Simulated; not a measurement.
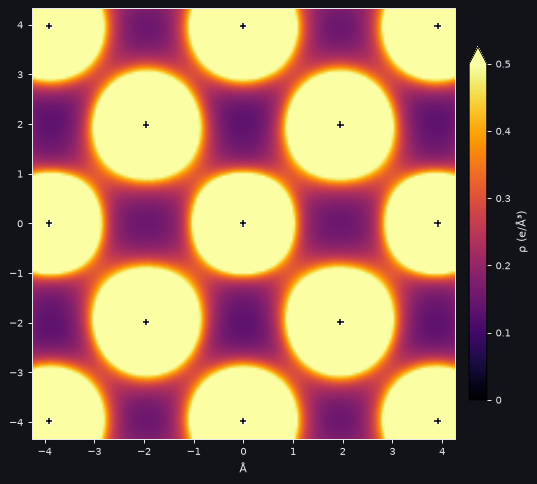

The valence pseudo-density on a plane through atoms (crosses mark nuclei in the plane).

The calculation used DFT, LDA, PAW with the program's default frozen-core files, scalar-relativistic.

Candidates:
A. K2Se, a = 5.37 Å, b = 5.37 Å, c = 13.56 Å, α = 90.00°, β = 90.00°, γ = 120.00°. Space group R-3m; changed on purpose from its base cell (equal xy, yz and zx shear strains of +2 %, PAW files).
B. NbPd3, a = 3.91 Å, b = 3.91 Å, c = 7.96 Å, α = 90.00°, β = 90.00°, γ = 90.00°. Space group I4/mmm; changed on purpose from its base cell (equal xx and yy strain of +1 %, PAW files); computed pressure about −9 GPa in this cell; computed without spin polarisation.
C. Li2S, a = 5.71 Å, b = 5.71 Å, c = 5.71 Å, α = 90.00°, β = 90.00°, γ = 90.00°. Space group Fm-3m; computed pressure about −3 GPa in this cell.

**Which system is this?**

Candidate B: NbPd3 on the (010) plane of the conventional cell, which holds Nb and Pd. Nb–Pd (2.79 Å): the density is about 0.32 e/Å³ at the midpoint. Pd–Pd (2.79 Å): ρ is about 0.3 e/Å³ halfway.

Cost: 3 timed runs behind this (inputs of 3 to 4 atoms) took 7 to 38 s of wall time each, on one thread of Arm Neoverse V1 or Arm Neoverse V2. Launch command: `dft run input.yaml --threads 1 --pin off --max-ram 4096MiB --backend cpu --events-out ev --progress --plain --runs-dir out`. The hosts were shared, and the program was a development build.
